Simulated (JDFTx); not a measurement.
## Energy of MnSe along an even scaling of the cell

System: MnSe (2 atoms in the cell).
Method: Kohn-Sham DFT of a periodic cell, PBEsol, PseudoDojo-SR-PBEsol-0.4.1-standard, spin-polarised (JDFTx 1.7.0 (patched build)).

The 7 runs differ only in the geometry, by an even scaling of the cell at fixed fractional positions. The structure derives from a Materials Project entry.

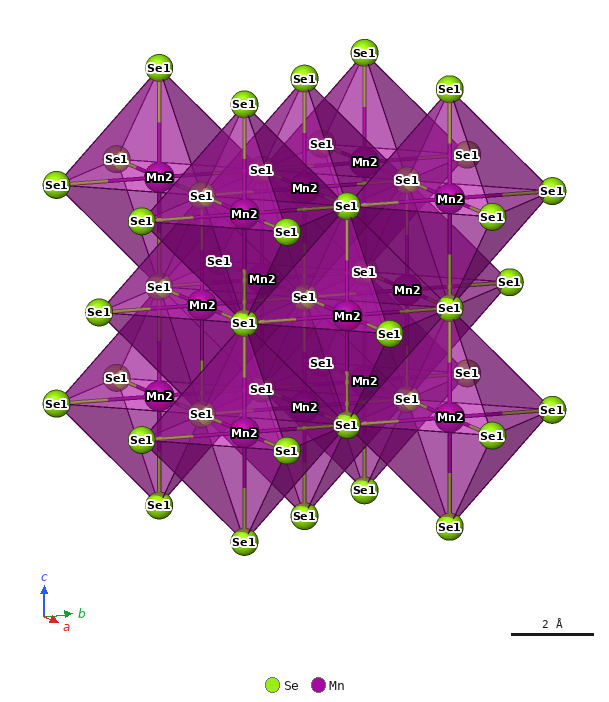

Figure 1. The structure of run 4 (polyhedral view of the cell 4 times as large as that of the calculation, set on its symmetry axes, seen slightly off an axis; polyhedra are completed across the faces of the cell; atoms are numbered from 1 in the order of the input). An atom can appear more than once, as a periodic image.

## Input of run 4
```
lattice \
    0.0000000000     5.1670623618     5.1670623618 \
    5.1670623618     0.0000000000     5.1670623618 \
    5.1670623618     5.1670623618     0.0000000000
coords-type Lattice
ion Se     0.5000000000     0.5000000000     0.5000000000 1
ion Mn     0.0000000000     0.0000000000     0.0000000000 1

ion-species pseudo/Se.upf
ion-species pseudo/Mn.upf
elec-cutoff 48 384
elec-ex-corr gga-PBEsol
kpoint-folding 6 6 6
elec-smearing Fermi 0.0018374661
elec-n-bands 25
spintype z-spin
initial-magnetic-moments Mn 4
elec-initial-magnetization 4 no
electronic-SCF nIterations 100 energyDiffThreshold 1e-09
electronic-minimize nIterations 30 energyDiffThreshold 1e-7
forces-output-coords Cartesian

dump-name run.$VAR
dump End Ecomponents EigStats BandEigs Kpoints Forces Stress ElecDensity Dtot
```

Command:
```bash
jdftx -c 2 -i MnSe.in -o MnSe.out
```

Run 6 differs from it as follows:
```diff
-    0.0000000000     5.1670623618     5.1670623618 \
-    5.1670623618     0.0000000000     5.1670623618 \
-    5.1670623618     5.1670623618     0.0000000000
+    0.0000000000     5.2350578221     5.2350578221 \
+    5.2350578221     0.0000000000     5.2350578221 \
+    5.2350578221     5.2350578221     0.0000000000
```

## Results, with one run withheld

| run | volume per atom (Å³) | free energy per atom, from the lowest run given (meV) | pressure (GPa) |
| --- | --- | --- | --- |
| 1 | 19.216 | 0.00 | −3.72 |
| 2 | 19.625 | 10.59 | −4.62 |
| 3 | 20.034 | 23.43 | −5.49 |
| 4 | 20.443 | 38.40 | −6.26 |
| 5 | 20.851 | 55.13 | −6.85 |
| 6 | 21.260 | ? | ? |
| 7 | 21.669 | 91.97 | −7.62 |

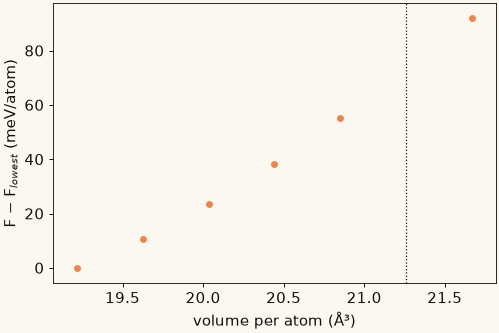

Figure 2. Free energy per atom of the runs given; the dotted line marks run 6.

What should run 6 give?

A cubic polynomial in V^(−2/3) (the Birch–Murnaghan form), fitted to the 6 runs given, misses them by at most 0.08 meV per atom. With x = V^(−2/3) − 0.13447 Å⁻², it reads F = 32.264 − 8402.4 x + 3.5133e+05 x² + 4.9438e+06 x³ (meV per atom). At run 6 it gives 73.01 meV per atom, and the run itself gives 73.09. The slope of the fit gives a pressure −dF/dV of −7.25 GPa there, and the run prints −7.24 GPa. The fit has no minimum inside this range.

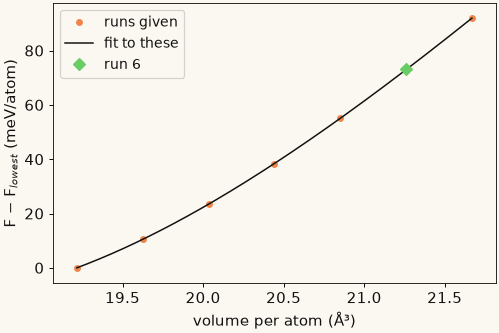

Figure 3. The fit and the withheld run.

## Some lines of the output (run 6)
```
[...]
unit cell volume = 286.942
     Etot =     -215.2652883853214405
        F =     -215.2656669111759982
	HOMO-LUMO gap: +0.000611
	Optical gap  : +0.035828 at state 25 ( [ +0.000000 +0.333333 +0.333333 ] spin -1 )
```

Cost: 7 timed runs behind this (PBEsol equation of state; inputs of 2 atoms) took 2.5 to 2.7 min of wall time each (median 2.6 min), on 2 threads of Arm Neoverse V1. The hosts were shared, so the times are rough.
